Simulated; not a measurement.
System: N, space group P6_3/mmc (No. 194).

Structure:
```
CELL_PARAMETERS angstrom
-3.81655 0.00000 0.00000
-1.90828 -3.30523 0.00000
0.00000 0.00000 14.82904
ATOMIC_POSITIONS crystal
N 0.33333 0.33333 0.91216
N 0.33333 0.33333 0.41216
N 0.33333 0.33333 0.83784
N 0.33333 0.33333 0.33784
N 0.66667 0.66667 0.16216
N 0.66667 0.66667 0.66216
N 0.66667 0.66667 0.08784
N 0.66667 0.66667 0.58784
```

Calculation: rigid slide of a crystal across a plane by tilting cell vector c, one fault a cell, unrelaxed, by plane-wave density functional theory with PAW datasets, free energies less that of the undisturbed cell; scalar-relativistic. Level: PBE with D3(BJ), no spin polarisation.

```json
{"setting": "wave cutoff", "value": "420 eV"}
{"setting": "k mesh", "value": "7×7×2"}
{"setting": "occupations", "value": "Gaussian"}
{"setting": "smearing width", "value": "0.05 eV"}
{"setting": "k shift", "value": "(0, 0, 0) (mesh steps)"}
{"setting": "start", "value": "relaxed"}
{"setting": "height of the cut", "value": "0 (fraction of cell vector c)"}
{"setting": "slip vector", "value": "(1, 0) (multiples of cell vectors a and b)"}
```

The points at slip 0.6, 0.7, 0.8 and 0.9 follow from computed ones by symmetry.

What does the calculation give for the fault energy, shear traction and gap on the k mesh against slip? The slip takes the values 0.0, 0.1, 0.2, 0.3, 0.4, 0.5, 0.6, 0.7, 0.8, 0.9.

The highest fault energy among the points, a lower bound to the barrier to rigid slip along this vector, is 90.9 mJ/m² at slip 0.5; no local minimum, hence no metastable fault, shows among the points. The shear traction goes from 0.00 GPa at slip 0.0 to −0.33 GPa at 0.9, not monotonically, with a high of 0.78 GPa at 0.3 and a low of −0.78 GPa at 0.7. The gap on the k mesh stays open and runs from 7.131 eV at slip 0.0 to 7.093 eV at 0.9, with its least value, 6.971 eV, at 0.4. The spacing at cut is 2.6 Å.

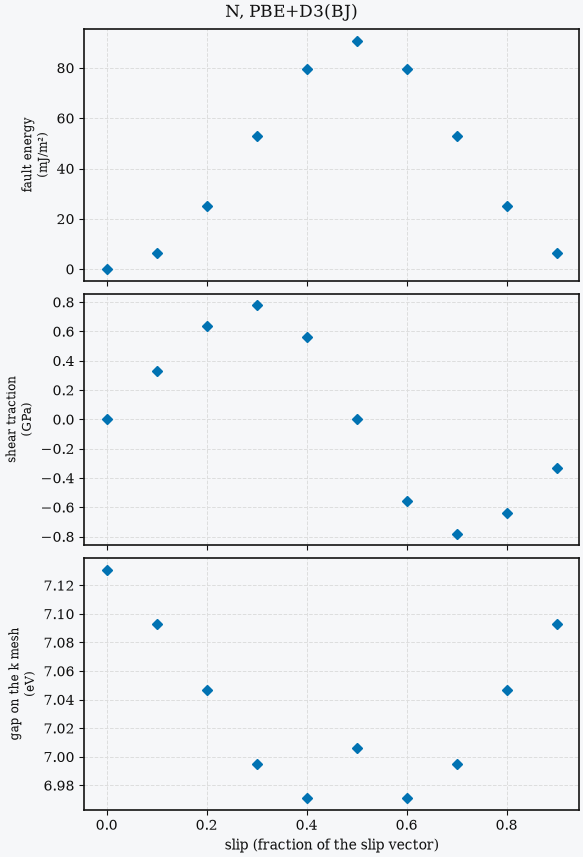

Limits of the calculation: odd k mesh can miss points on the zone edge.

Time and hardware: 6 of the runs behind this (PBE+D3(BJ) single point; inputs of 8 atoms) needed 2.7 to 10 s of wall time each (median 6.7 s), on 2 threads of Arm Neoverse V1. Launch command: `dft run input.yaml --threads 2 --pin off --max-ram 5120MiB --backend cpu --events-out ev --progress --plain --runs-dir out`. The hosts were shared with other jobs. The program was a development build.
